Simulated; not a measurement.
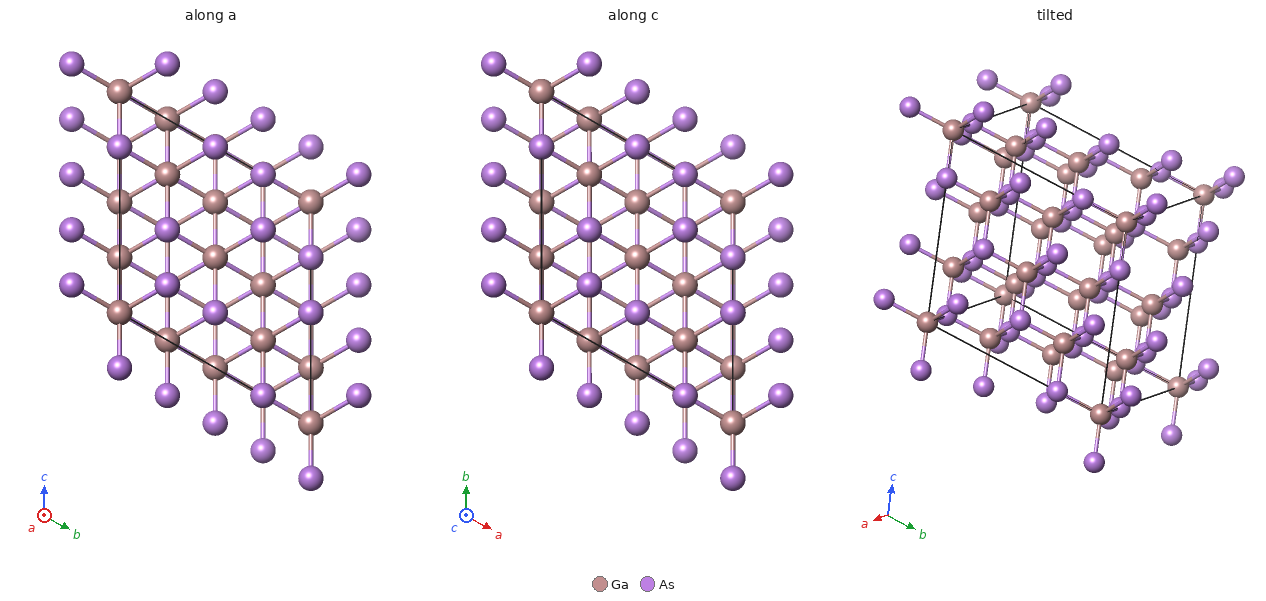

Drawn in the ball-and-stick manner and seen along the a axis, along the c axis and slightly off an axis. The parallelepiped is the unit cell. Some atoms of the next cells are drawn as well. Cell: a = 9.800 Å, b = 9.800 Å, c = 9.800 Å, α = 109.47°, β = 109.47°, γ = 109.47°.

- Its composition is GaAs.
- Within 0.01 Å the space group is F-43m (No. 216), face-centred cubic: zinc blende (sphalerite type).
- There are 32 atoms in the cell: 16 Ga, 16 As.
- The Ga atoms are each bonded to four As in a tetrahedral arrangement at about 2.4 Å. Each As atom has four Ga in a tetrahedral arrangement at about 2.4 Å around it.
- The bonds build a three-dimensional framework.

Its origin is a structure listed in the Materials Project. The atoms were relaxed in a fixed cell with the program, DFT PBEsol, scalar-relativistic, plane waves, PAW.

Timing: the PBEsol relaxation behind this (32 atoms in its input) needed 86 s on 8 threads of Arm Neoverse V1, with a peak memory of 3.8 GiB. The host was shared with other jobs. The program was a development build.
